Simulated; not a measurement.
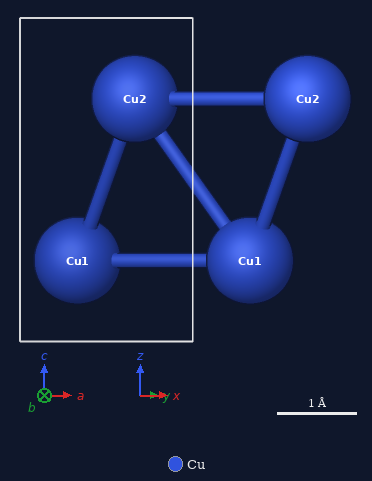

Energy scan for crystalline Cu (P6_3/mmc), in which the cell is strained equally along x and y and separately along z, with the atoms kept at their fractional coordinates. x, y and z are the Cartesian axes of the input. The picture shows the reference cell. Style: ball-and-stick. Shown: the cell of the calculation, repeated 2 × 2 × 1 with one cell outlined, along the b axis.

All numbers below come from an electronic-structure code, DFT r2SCAN, scalar-relativistic, plane waves, PAW. Settings: plane-wave cutoff 500 eV; k-point mesh 24 × 24 × 12; occupations gaussian; smearing width 0.15 eV; no spin polarisation. Energies (free energies at the smearing named) are counted from the cell as listed in its source, which wasn't relaxed.

```
CELL_PARAMETERS angstrom
2.53410 0.00000 0.00000
-1.26705 2.19459 0.00000
0.00000 0.00000 4.11257
ATOMIC_POSITIONS crystal
Cu 0.33333 0.66667 0.25000
Cu 0.66667 0.33333 0.75000
```

### Predict the energy profile on a grid with rows −0.080, −0.040, 0.000, 0.040, 0.080 and columns −0.080, −0.040, 0.000, 0.040, 0.080 (strain along x and y; strain along z).

Rows: strain along x and y; columns: strain along z; values in meV/atom.

|  | −0.080 | −0.040 | 0.000 | 0.040 | 0.080 |
| --- | --- | --- | --- | --- | --- |
| −0.080 | 473 | 321 | 234 | 196 | 192 |
| −0.040 | 208 | 101 | 49 | 38 | 55 |
| 0.000 | 92 | 23 | 0 | 11 | 46 |
| 0.040 | 73 | 39 | 40 | 69 | 119 |
| 0.080 | 117 | 111 | 135 | 180 | 241 |

In pairs of (strain along x and y; strain along z): the lowest computed point lies at (0.000, 0.000) (0 meV/atom), the highest at (−0.080, −0.080) (473 meV/atom). The valley is tilted: raising the in-plane strain is made harder by raising the strain along z. Over the ranges scanned the energy rises more along the first axis, the in-plane strain. The pressure runs from −20.6 GPa at (0.080, 0.080) to 76.2 GPa at (−0.080, −0.080).

As a map, interpolated between the computed points (dots):

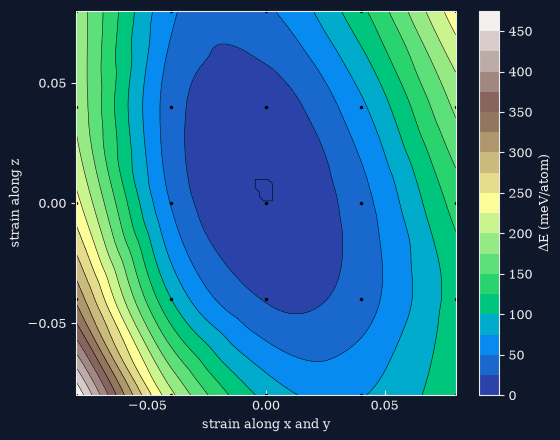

Run times: 25 of the runs behind this (r2SCAN single point; inputs of 2 atoms) took 14 to 33 s of wall time each (median 21 s), on one thread of Intel Xeon Platinum 8259CL (Skylake/Cascade Lake) or Intel Xeon at 2.7 GHz. Launch command: `dft run input.yaml --threads 1 --pin off --max-ram 2560MiB --backend cpu --events-out ev --progress --plain --runs-dir out`. The hosts were shared, so the times are rough. The program was a development build.
